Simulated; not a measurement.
Zn17GaO18 (cell charge +1, with a compensating background) (cell with a defect)

The calculation's input:

```
crystal:
  lattice:
    - [0.0, 5.5954191282, 5.213936246]
    - [-4.8457751099, -2.7977095641, 5.213936246]
    - [4.8457751098, -2.7977095642, 5.213936246]
  atoms:
    - { symbol: Ga, position: [0.2775816693, 0.6109150027, 0.6109150027] }
    - { symbol: Zn, position: [0.6141401186, 0.6108786197, 0.2769448675] }
    - { symbol: Zn, position: [0.2775452864, 0.2769448675, 0.9474734519] }
    - { symbol: Zn, position: [0.2775452864, 0.9474734519, 0.2769448675] }
    - { symbol: Zn, position: [0.6141401186, 0.2769448675, 0.6108786197] }
    - { symbol: Zn, position: [0.9436115342, 0.6108786197, 0.9474734519] }
    - { symbol: Zn, position: [0.9444943325, 0.2778276658, 0.2778276658] }
    - { symbol: Zn, position: [0.6128158088, 0.9461491421, 0.9461491421] }
    - { symbol: Zn, position: [0.9436115342, 0.9474734519, 0.6108786197] }
    - { symbol: Zn, position: [0.221043177, 0.5543765103, 0.2211243814] }
    - { symbol: Zn, position: [0.5566976704, 0.5538921136, 0.8900310037] }
    - { symbol: Zn, position: [0.221043177, 0.2211243814, 0.5543765103] }
    - { symbol: Zn, position: [0.2205587803, 0.8900310037, 0.8900310037] }
    - { symbol: Zn, position: [0.5565106624, 0.2226933852, 0.2226933852] }
    - { symbol: Zn, position: [0.8877910481, 0.5543765103, 0.5543765103] }
    - { symbol: Zn, position: [0.8893600519, 0.2226933852, 0.8898439957] }
    - { symbol: Zn, position: [0.5566976704, 0.8900310037, 0.5538921136] }
    - { symbol: Zn, position: [0.8893600519, 0.8898439957, 0.2226933852] }
    - { symbol: O, position: [0.3979595991, 0.7312929324, 0.7312929324] }
    - { symbol: O, position: [0.7378385385, 0.7375695338, 0.4046933055] }
    - { symbol: O, position: [0.4042362005, 0.4046933055, 0.0711718718] }
    - { symbol: O, position: [0.4042362005, 0.0711718718, 0.4046933055] }
    - { symbol: O, position: [0.7378385385, 0.4046933055, 0.7375695338] }
    - { symbol: O, position: [0.0713599722, 0.7375695338, 0.0711718718] }
    - { symbol: O, position: [0.0713405375, 0.4046738708, 0.4046738708] }
    - { symbol: O, position: [0.7383059587, 0.0716392921, 0.0716392921] }
    - { symbol: O, position: [0.0713599722, 0.0711718718, 0.7375695338] }
    - { symbol: O, position: [0.3456440575, 0.6789773908, 0.3602836161] }
    - { symbol: O, position: [0.6808326877, 0.6824382518, 0.014166021] }
    - { symbol: O, position: [0.3456440575, 0.3602836161, 0.6789773908] }
    - { symbol: O, position: [0.3491049184, 0.014166021, 0.014166021] }
    - { symbol: O, position: [0.681811101, 0.3493416891, 0.3493416891] }
    - { symbol: O, position: [0.0269502827, 0.6789773908, 0.6789773908] }
    - { symbol: O, position: [0.0160083558, 0.3493416891, 0.0151444343] }
    - { symbol: O, position: [0.6808326877, 0.014166021, 0.6824382518] }
    - { symbol: O, position: [0.0160083558, 0.0151444343, 0.3493416891] }
  host:
    lattice:
      - [3.2305167399, 0.0, 0.0]
      - [-1.6152583699, 2.7977095641, 0.0]
      - [0.0, 0.0, 5.213936246]
    atoms:
      - { symbol: Zn, position: [0.6666666667, 0.3333333333, 0.5006385768] }
      - { symbol: Zn, position: [0.3333333333, 0.6666666667, 0.0006385768] }
      - { symbol: O, position: [0.6666666667, 0.3333333333, 0.8796714232] }
      - { symbol: O, position: [0.3333333333, 0.6666666667, 0.3796714232] }
total_charge: 1
basis:
  ecutwfc: 420
  xc_grid: 2
kpoints:
  mp_grid: { grid: [2, 2, 2], shift: [0.5, 0.5, 0.5] }
hamiltonian:
  xc: pbesol
scf:
  occupations: { method: gaussian, width: 0.02 }
output:
  forces: true
  stress: false
  eigenvalues: true
  charged_corrections:
    defect_position: [0.27799064, 0.61132397, 0.61132397]
    epsilon: [[10.1303, 0.0, 0.0], [0.0, 10.1303, 0.0], [0.0, 0.0, 10.993]]
  write_density: true
  write_potential: true
  elf: true
  volumetric_format: npy
relax:
  adjacent_minimum: "off"
  f_tol: 0.03
  max_steps: 40
```

Run with:

```sh
dft run input.yaml --threads 8 --pin off --max-ram 16384MiB --backend cpu --events-out ev --progress --plain --runs-dir out
```

Level of theory: DFT PBEsol, scalar-relativistic, plane waves, PAW.

The density is the valence pseudo-density of a PAW calculation; it isn't the true density close to the nuclei.

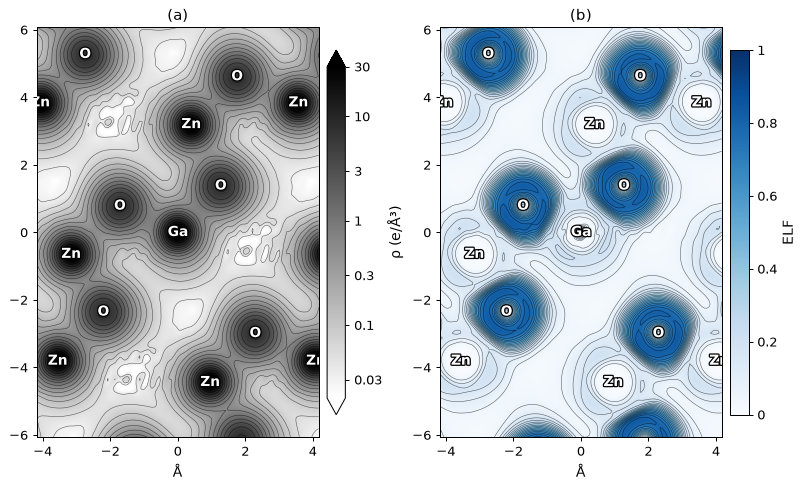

Figure 1. (a) valence charge density (pseudo); (b) electron localisation function on the (101̄) plane of the calculation cell.

Read the bonding off the picture.

Answer. The plane passes through Ga, Zn and O nuclei. Ga–O (1.88 Å): ρ is about 0.78 e/Å³ halfway; the ELF peaks at about 0.80 in the valence shell of O, 0.6 Å from its nucleus, and is about 0.40 at the midpoint. Zn–O (1.99 Å): ρ is about 0.59 e/Å³ halfway; the ELF peaks at about 0.85 in the valence shell of O, 0.6 Å from its nucleus, and is about 0.25 at the midpoint: no localised pair shows between them. Zn–O (2.02 Å): ρ is about 0.54 e/Å³ halfway; the ELF peaks at about 0.85 in the valence shell of O, 0.6 Å from its nucleus, and is about 0.20 at the midpoint; no localised pair shows between them. Between the atoms the lowest density in this plane is 0.003 e/Å³.

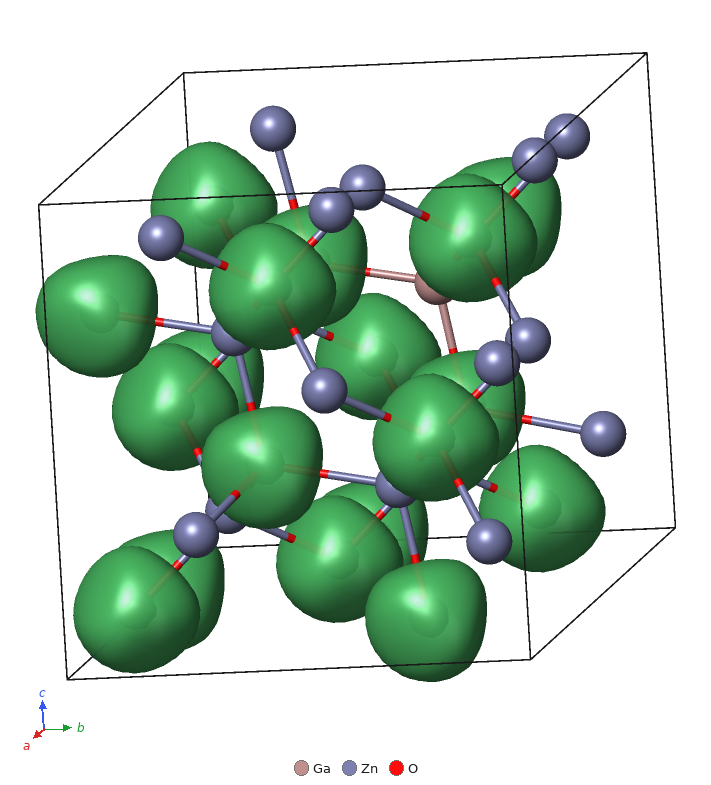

Figure 2. Isosurface of the electron localisation function at 0.6 (green), seen slightly off an axis. Core shells and regions of very low density are left out. Sticks mark near contacts.

Identify the bonds, lone pairs and shells in this picture.

Answer. The surface consists of 18 regions wrapped around O (the valence shell of each), counted in one cell of 36 atoms. Regions shared between cells count once. Along the contacts the grid gives the following. Zn–O (1.96 Å): the ELF peaks at about 0.85 in the valence shell of O, 0.6 Å from its nucleus, and is about 0.25 at the midpoint; no localised pair shows between them.

Does the calculation give a band gap?

Answer. It is gapped, with a Kohn–Sham gap of 1.9 eV on the k-point mesh (the band edges may lie off the mesh, which would make the gap smaller).

Cost: the PBEsol relaxation behind this (36 atoms in its input) took 18 s on 8 threads of Arm Neoverse V1, with a peak memory of 1.2 GiB. The machine was shared, so the time is rough. The program was a development build.
